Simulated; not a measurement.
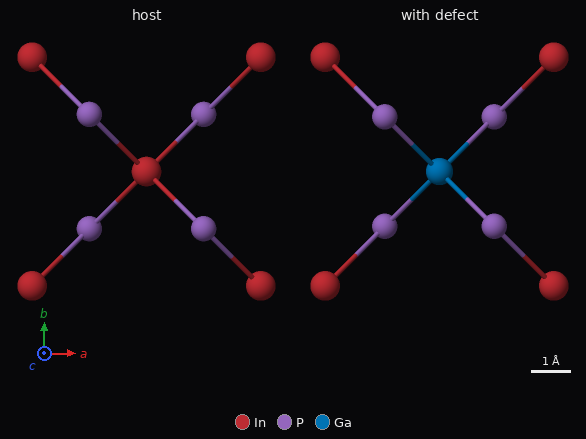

Left: perfect InP. Right: the same region with one point defect, after relaxing the atoms in a supercell of 8 sites. The picture is a ball-and-stick view of the atoms within 4.8 Å of one point, in a slice 3.4 Å thick across the line of sight, seen along the c axis.

The calculation used DFT PBE, scalar-relativistic, plane waves, PAW. (plane-wave cutoff 420 eV; k-point mesh 3 × 3 × 3; occupations gaussian; smearing width 0.02 eV; no spin polarisation) The cell is small and the k-mesh coarse, so the numbers are rough. The axes drawn are those of the host's conventional cell.

Which defect is it?

Answer. An indium atom is replaced by gallium.

The charge state of the cell is 0.

What does the relaxation do around it?

Answer. In the host the In atom has 4 P at 2.58 Å; the Ga atom ends with 4 P at 2.47 Å. Of the host's atoms, a phosphorus atom moves furthest from its site, by 0.11 Å. Relaxing the atoms from the host's sites lowers the energy by 0.20 eV. At a tolerance of 0.02 Å the relaxed supercell has space group P-43m.

Wall time of the runs with 8 atoms in the input, where recorded: PBE single point, 0.76 s; PBE relaxation, 2.7 s. They ran on 4 threads of Intel Xeon 6975P-C (Granite Rapids). Each time covers all that its run computed. The machines were shared with other jobs. The program was a development build.
